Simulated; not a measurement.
The coordinates of a crystal:

```cif
data_structure
_symmetry_space_group_name_H-M 'P 1'
_symmetry_Int_Tables_number 1
_cell_length_a 3.5346
_cell_length_b 3.5346
_cell_length_c 22.4429
_cell_angle_alpha 90.000
_cell_angle_beta 90.000
_cell_angle_gamma 120.000
_cell_volume 242.82
loop_
_atom_site_label
_atom_site_type_symbol
_atom_site_fract_x
_atom_site_fract_y
_atom_site_fract_z
_atom_site_occupancy
In1 In 0.00000 0.00000 0.00004 1
In2 In 0.66667 0.33333 0.22070 1
Se1 Se 0.33333 0.66667 0.06342 1
Se2 Se 0.00000 0.00000 0.15814 1
In3 In 0.66667 0.33333 0.33337 1
In4 In 0.33333 0.66667 0.55404 1
Se3 Se 0.00000 0.00000 0.39675 1
Se4 Se 0.66667 0.33333 0.49147 1
In5 In 0.33333 0.66667 0.66670 1
In6 In 0.00000 0.00000 0.88737 1
Se5 Se 0.66667 0.33333 0.73009 1
Se6 Se 0.33333 0.66667 0.82480 1
```

Q: Give a crystallographic description of this input.

A: The solid is InSe. Space group: R3m (No. 160). Lattice: rhombohedral (trigonal R). The cell has 12 atoms, namely 6 In, 6 Se. Each In atom has three Se and one In (2.48 to 2.49 Å to Se, 2.53 Å to In) around it. Se is coordinated by three In in a trigonal pyramidal arrangement at 2.48 to 2.49 Å. The contacts within bonding distance build InSe layers parallel to (001).

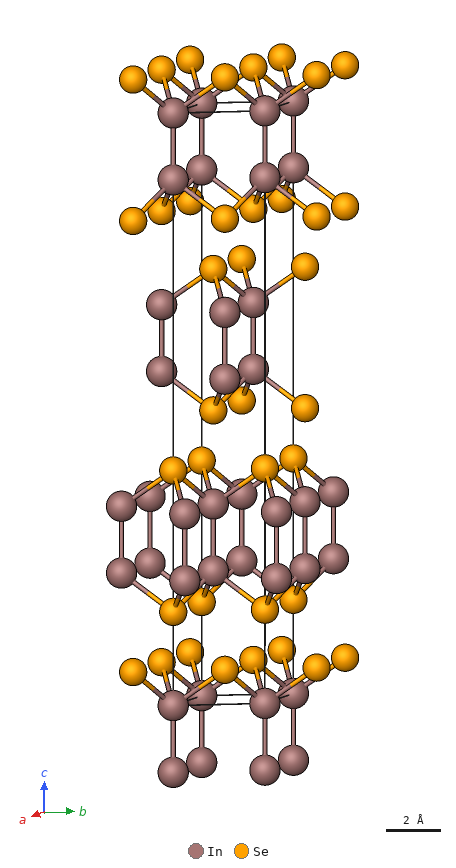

A ball-and-stick rendering, viewed slightly off an axis. The conventional unit cell is drawn as a box. Bonds that leave the box are completed with the atoms at their other ends.

Provenance: an entry, possibly a prediction, of the Crystallography Open Database. The cell was then strained or its atoms displaced on purpose. It was set up as input for a calculation with the program.

Cost: the LDA phonon run behind this was stopped at its time limit after 13 min of wall time on 2 threads of Intel Xeon Platinum 8259CL (Skylake/Cascade Lake), with a peak memory of 3.9 GiB. Launch command: `dft run input.yaml --threads 2 --pin off --max-ram 6144MiB --backend cpu --events-out ev --progress --plain --runs-dir out`. The host was shared, and the program was a development build.
